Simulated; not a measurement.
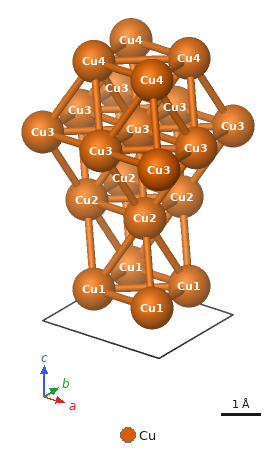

Starting structure of a slab of composition Cu (cut from the Fm-3m phase). Style: ball-and-stick. Shown: the 2 × 2 repeat of the cell, outlined in the plane, without the vacuum, slightly off an axis.

Case: clean slab, lower half held. The slab is the (1 1 1) face of Cu. 2 atoms are held fixed.

The calculation used DFT PBEsol, scalar-relativistic, plane waves, PAW.

Input
```yaml
crystal:
  lattice:
    - [2.5196845176, 0.0, 0.0]
    - [-1.2598422588, 2.1821108017, 0.0]
    - [0.0, 0.0, 23.1719413808]
  atoms:
    - { symbol: Cu, position: [0.6666666667, 0.3333333333, 0.3668229546] }
    - { symbol: Cu, position: [0.3333333333, 0.6666666667, 0.4556076515] }
    - { symbol: Cu, position: [0.0, 0.0, 0.5443923485] }
    - { symbol: Cu, position: [0.6666666667, 0.3333333333, 0.6331770454] }
basis:
  ecutwfc: 420
kpoints:
  mp_grid: { grid: [12, 12, 1] }
hamiltonian:
  xc: pbesol
scf:
  occupations: { method: gaussian, width: 0.1 }
output:
  forces: true
  eigenvalues: true
  write_density: true
  write_potential: true
  elf: true
  volumetric_format: npy
relax:
  adjacent_minimum: "off"
  f_tol: 0.03
  max_steps: 70
  constraints: [{ sites: [0, 1] }]
efield:
  axis: 3
  dipole_correction: true
  ramp_width: 0.04
```

Run as
```bash
dft run input.yaml --threads 2 --pin off --max-ram 5120MiB --backend cpu --events-out ev --progress --plain --runs-dir out
```

> Predict the outcome.

After 2 geometry steps the energy has fallen by 3.2 meV per cell of the calculation. Largest force component left free by the constraints: 0.12 eV/Å at the start, 0.004 eV/Å at the end. The atom that moves furthest is Cu4 (0.054 Å along the normal (−c)). The cell doesn't change. Among the contacts that change: Cu2–Cu3 2.520 → 2.498 Å. The run took 15 s on 2 threads of Intel(R) Xeon(R) Platinum 8375C CPU @ 2.90GHz (Ice Lake), with other jobs on the host, peak memory 0.48 GiB.

After the run, drawn alike:

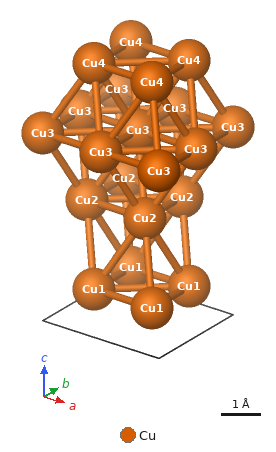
